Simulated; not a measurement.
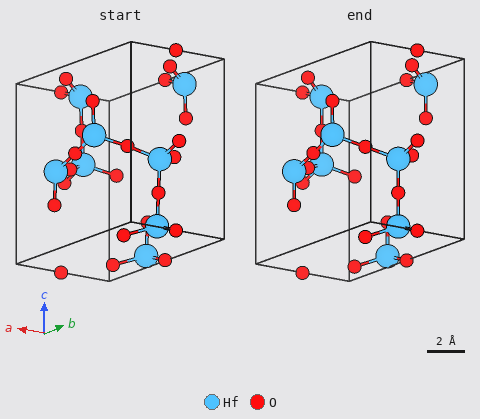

The structure of a crystal of HfO2 (a generated structure, set up in P2_1) before (left) and after (right) a relaxation, at one scale.

The picture is a ball-and-stick view of the conventional cell (2 times the calculation's cell), seen from a free direction. Lengths and directions refer to the drawn axes.

Case: Si → Hf on all its sites, cell and atoms relaxed.

The calculation used DFT r2SCAN, scalar-relativistic, plane waves, PAW.

The input:
```yaml
crystal:
  lattice:
    - [6.3246070518, 0.0, -0.0291964869]
    - [0.0, 10.3357340464, 0.0]
    - [-3.1371217383, 0.0, 5.5072520523]
  atoms:
    - { symbol: Hf, position: [0.6513757586, 0.938817223, 0.3331388336] }
    - { symbol: Hf, position: [0.3486242414, 0.438817223, 0.6668611664] }
    - { symbol: Hf, position: [0.318184256, 0.0636843441, 0.6667475847] }
    - { symbol: Hf, position: [0.681815744, 0.5636843441, 0.3332524153] }
    - { symbol: O, position: [0.9798523313, 0.0085252945, 0.5023106313] }
    - { symbol: O, position: [0.0201476687, 0.5085252945, 0.4976893687] }
    - { symbol: O, position: [0.4824150168, 0.0012166505, -7.98404e-05] }
    - { symbol: O, position: [0.5225347088, 0.4940068278, 0.5024648167] }
    - { symbol: O, position: [0.3334074256, 0.25125066, 0.6668091203] }
    - { symbol: O, position: [0.5175849832, 0.5012166505, 1.0000798404] }
    - { symbol: O, position: [0.4774652912, 0.9940068278, 0.4975351833] }
    - { symbol: O, position: [0.6665925744, 0.75125066, 0.3331908797] }
basis:
  ecutwfc: 500
kpoints:
  mp_grid: { grid: [4, 4, 4] }
hamiltonian:
  xc: r2scan
scf:
  occupations: { method: gaussian, width: 0.02 }
output:
  forces: true
  stress: true
  eigenvalues: true
relax:
  adjacent_minimum: "off"
  f_tol: 0.01
  max_steps: 60
  cell: { stress_tol: 0.1 }
```

Launched with:
```bash
dft run input.yaml --threads 2 --pin off --max-ram 5120MiB --backend cpu --events-out ev --progress --plain --runs-dir out
```

Q: Summarise the run.

A: The largest moves relative to the cell, 0.15 Å, are those of O5, O6, O8 and O11. O5 goes roughly along [−3 0 1]. By element the largest moves are O 0.15 Å, Hf 0.09 Å. The volume changes by +0.3 %, with a 6.325 → 6.344 Å (+0.3 %), b 10.985 → 10.982 Å (0.0 %), c 10.336 → 10.342 Å (+0.1 %). Among the angles between lasting bonds that change: Hf2–O8–Hf4 175.0° → 179.8°. The space group, which depends on the tolerance, stays C222_1 (No. 20). After 5 accepted moves (6 points after the start) the energy has fallen by 0.2 meV per atom. Largest force component: 0.017 eV/Å at the start, 0.0099 eV/Å at the end. Pressure: 0.08 GPa at the start and −0.02 GPa at the end. The SCF was repeated once at an unchanged geometry on a basis and grid sized afresh for the cell, which shifted the energy by less than 0.05 meV per atom at most.

Timing: the r2SCAN cell relaxation behind this (12 atoms in its input) took 9.1 min of wall time on 2 threads of virtual AMD Turin (Zen 5), with a peak memory of 1.9 GiB. The host was shared with other jobs. The program was a development build.
